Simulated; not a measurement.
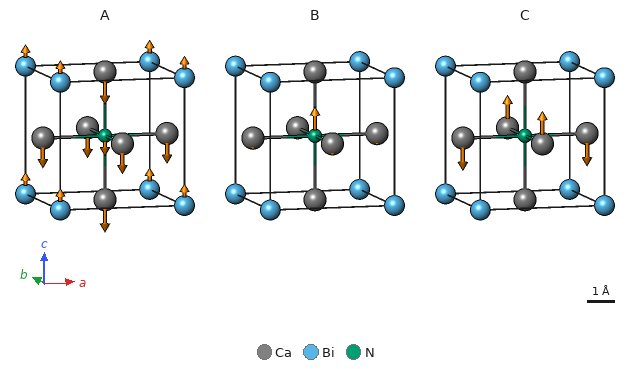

Three optical modes of solid Ca₃BiN at the zone centre, in no order (one member of each degenerate set). The orange arrows are the displacements of the atoms (eigenvector over the root of the mass), of arbitrary overall length and sign. Style: ball-and-stick. Shown: the cell of the calculation, slightly off an axis. Only the shorter bonds are drawn.

Method: DFT PBE, scalar-relativistic, plane waves, PAW. Set-up: plane-wave cutoff 420 eV; k-point mesh 8 × 8 × 8; occupations fixed; no spin polarisation.

Frequencies are those without the non-analytic (LO–TO) term.

Order them from the lowest to the highest frequency (imaginary ones first).

Answer. A (98 cm⁻¹), C (148 cm⁻¹), B (285 cm⁻¹). A, T₁u: All motion is along c; the kinetic energy is shared as Ca 58 %, Bi 39 %, N 3 %. C, T₂u: The Bi and N atoms stay at rest; all motion is along c; atoms of one kind move against one another, with no net shift of their sublattice. B, T₁u: The Bi atoms hardly move; the N sublattice moves against the Ca sublattice, along c; it stretches short Ca–N bonds (2.46 Å); the kinetic energy is shared as N 92 %, Ca 8 %.

Cost: the PBE phonon run behind this needed 3.1 min of wall time on 2 threads of Intel Xeon Platinum 8375C (Ice Lake), with a peak memory of 2.7 GiB. The command was `dft run input.yaml --threads 2 --pin off --max-ram 6144MiB --backend cpu --events-out ev --progress --plain --runs-dir out`. The host was shared with other jobs. The program was a development build.
